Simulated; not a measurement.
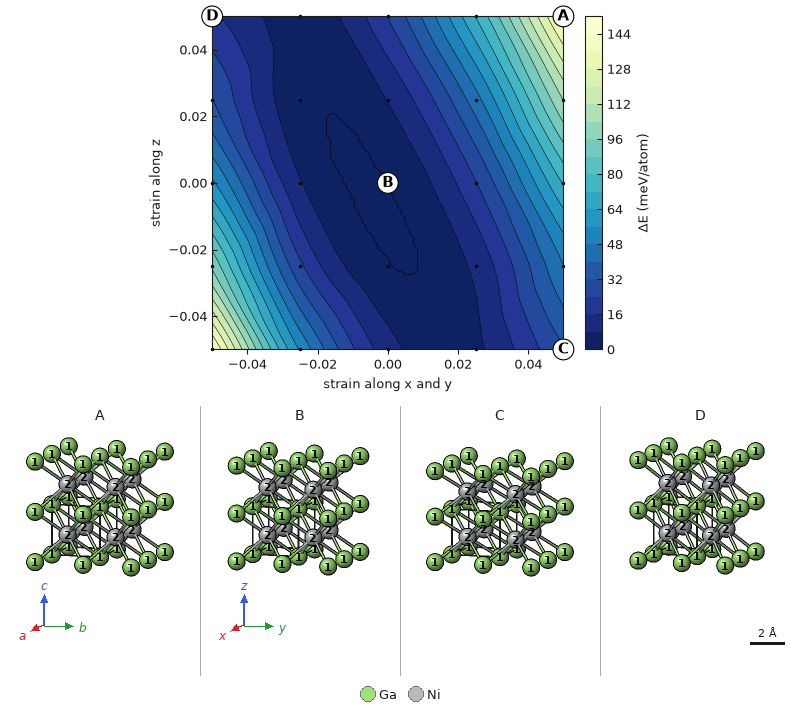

A scan of solid GaNi (Pm-3m): the cell is strained equally along x and y and separately along z, with the atoms kept at their fractional coordinates. x, y and z are the Cartesian axes of the input. The map is interpolated between the computed points (dots). The lettered frames are marked on it. The picture is a ball-and-stick view of the cell of the calculation, repeated 2 × 2 × 2 with one cell outlined, seen slightly off an axis.

All numbers below come from an electronic-structure code, DFT PBEsol, scalar-relativistic, plane waves, PAW. (plane-wave cutoff 420 eV; k-point mesh 16 × 16 × 16; occupations gaussian; smearing width 0.15 eV; no spin polarisation). Energies (free energies at the smearing named) are counted from the cell as listed in its source, which wasn't relaxed.

### What does the map show?

In pairs of (strain along x and y; strain along z): the lowest computed point lies at (0.000, 0.000) (0.0 meV/atom), the highest at (−0.050, −0.050) (145.4 meV/atom). The valley is tilted: raising the in-plane strain is made harder by raising the strain along z. Over the ranges scanned the energy rises more along the first axis, the in-plane strain. The pressure runs from −18.7 GPa at (0.050, 0.050) to 34.6 GPa at (−0.050, −0.050). The frames lie at A (0.050, 0.050): 141.1 meV/atom, B (0.000, 0.000): 0.0 meV/atom, C (0.050, −0.050): 31.1 meV/atom, D (−0.050, 0.050): 17.2 meV/atom.

The computed points:

Rows: strain along x and y; columns: strain along z; values in meV/atom.

```csv
,−0.050,−0.025,0.000,0.025,0.050
−0.050,145.4,94.6,57.7,32.4,17.2
−0.025,55.1,25.9,8.8,1.9,3.6
0.000,11.6,0.4,0.0,8.4,24.3
0.025,6.1,10.0,23.5,44.8,72.2
0.050,31.1,47.8,72.9,104.5,141.1
```

Limits of the set-up: an element that often carries a moment was run without spin polarisation.

Time and hardware: 24 of the runs behind this (PBEsol single point; inputs of 2 atoms) took 4.3 to 18 s of wall time each (median 10 s), on one thread of Arm Neoverse V1. Launch command: `dft run input.yaml --threads 1 --pin off --max-ram 2560MiB --backend cpu --events-out ev --progress --plain --runs-dir out`. The hosts were shared, so the times are rough. The program was a development build.
